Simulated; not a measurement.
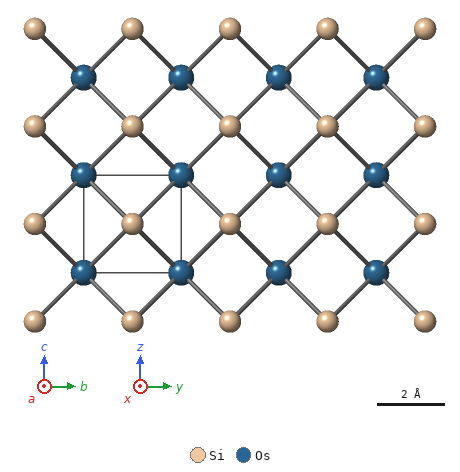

Energy scan for solid SiOs (Pm-3m), in which the cell is strained in shear in the yz plane, with the atoms kept at their fractional coordinates. x, y and z are the Cartesian axes of the input. The picture shows the reference cell. Style: ball-and-stick. Shown: the cell of the calculation, repeated 3 × 3 × 2 with one cell outlined, along the a axis.

All numbers below come from DFT PBEsol, scalar-relativistic, plane waves, PAW. Set-up: plane-wave cutoff 420 eV; k-point mesh 16 × 16 × 16; occupations gaussian; smearing width 0.15 eV; no spin polarisation. Energies (free energies at the smearing named) are counted from the cell as listed in its source, which wasn't relaxed.

The input:
```yaml
crystal:
  lattice:
    - [2.937789, 0.0, 0.0]
    - [0.0, 2.937789, 0.0]
    - [0.0, 0.0, 2.937789]
  atoms:
    - { symbol: Si, position: [0.5, 0.5, 0.5] }
    - { symbol: Os, position: [0.0, 0.0, 0.0] }
basis:
  ecutwfc: 420
kpoints:
  mp_grid: { grid: [16, 16, 16] }
hamiltonian:
  xc: pbesol
scf:
  occupations: { method: gaussian, width: 0.15 }
output:
  forces: true
  stress: true
  eigenvalues: true
```

**What energies does the calculation give (the strain: −0.040, −0.030, −0.020, −0.010, 0.000, 0.005, 0.010, 0.015, 0.020, 0.025, 0.030, 0.035, 0.040)?**

| engineering shear strain | E − E(ref) (meV/atom) |
| --- | --- |
| −0.040 | 6.70 |
| −0.030 | 3.73 |
| −0.020 | 1.65 |
| −0.010 | 0.41 |
| 0.000 | 0.00 |
| 0.005 | 0.10 |
| 0.010 | 0.41 |
| 0.015 | 0.92 |
| 0.020 | 1.65 |
| 0.025 | 2.58 |
| 0.030 | 3.73 |
| 0.035 | 5.10 |
| 0.040 | 6.70 |

Points that are alike by symmetry were computed once.

The lowest computed point lies at the strain 0.00 (0.00 meV/atom). The unrelaxed reference is under a pressure of −1.0 GPa. The distortion takes the space group from Pm-3m to Cmmm. At the strain −0.04 the cell of the drawing goes b 2.938 → 2.938 Å, c 2.938 → 2.938 Å, α 90.0° → 92.3°.

As a plot (hollow markers are points alike by symmetry):

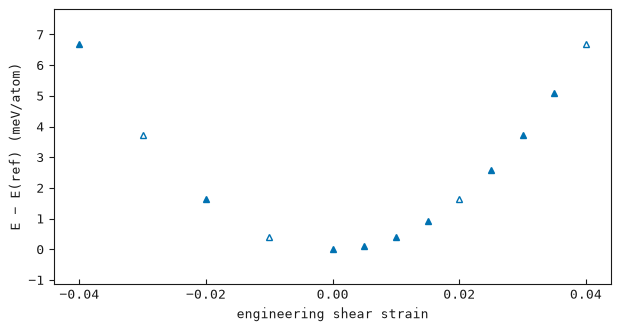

Timing: 9 of the runs behind this (PBEsol single point; inputs of 2 atoms) needed 2.2 to 11 s of wall time each (median 8 s), on one thread (processor not recorded). The program was a development build.
